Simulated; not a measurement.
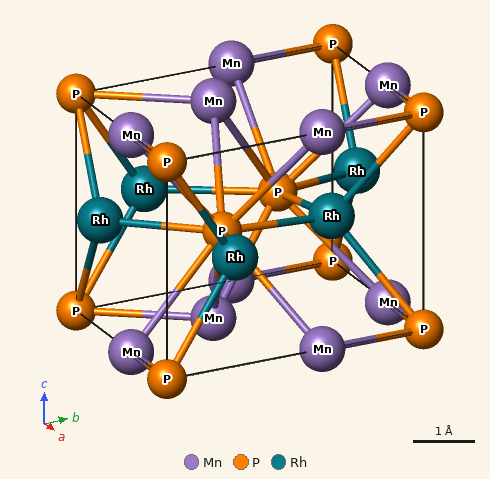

Crystal structure, ball-and-stick style, seen slightly off an axis. Lines trace the edges of the conventional unit cell.

Lattice: a = 6.00 Å, b = 6.00 Å, c = 3.68 Å, α = 90.00°, β = 90.00°, γ = 120.00°.

Question: What composition does the cell have?

Answer: MnPRh. The cell holds 3 Mn, 3 P, 3 Rh, counting shared atoms by their share.

Question: Which space group does it belong to?

Answer: P-62m (No. 189), with Mn on 3f, P on 2d, P on 1a and Rh on 3g.

Question: Describe the coordination of Rh.

Answer: Each Rh has four P in a distorted tetrahedral arrangement at about 2.2 to 2.4 Å. Some metal-metal contacts may not be counted.

Question: Does the bonding give isolated units, chains, sheets or a framework?

Answer: The bonds build a three-dimensional framework.

Origin of the cell: a structure listed in the Materials Project. Earlier steps of the study may have refined or changed the cell and positions. It was run through an electronic-structure code as a DFT input.

At this level of theory the cell isn't at rest (compressed, at 9 GPa), so its distances can differ from those at equilibrium, the more so the softer the solid.

Timing: the run behind this (9 atoms in its input) took 7.2 min on one thread of Arm Neoverse V1, with a peak memory of 1.2 GiB. The command was `dft run input.yaml --threads 1 --pin off --max-ram 3072MiB --backend cpu --events-out ev --progress --plain --runs-dir out`. The host was shared with other jobs. The program was a development build.
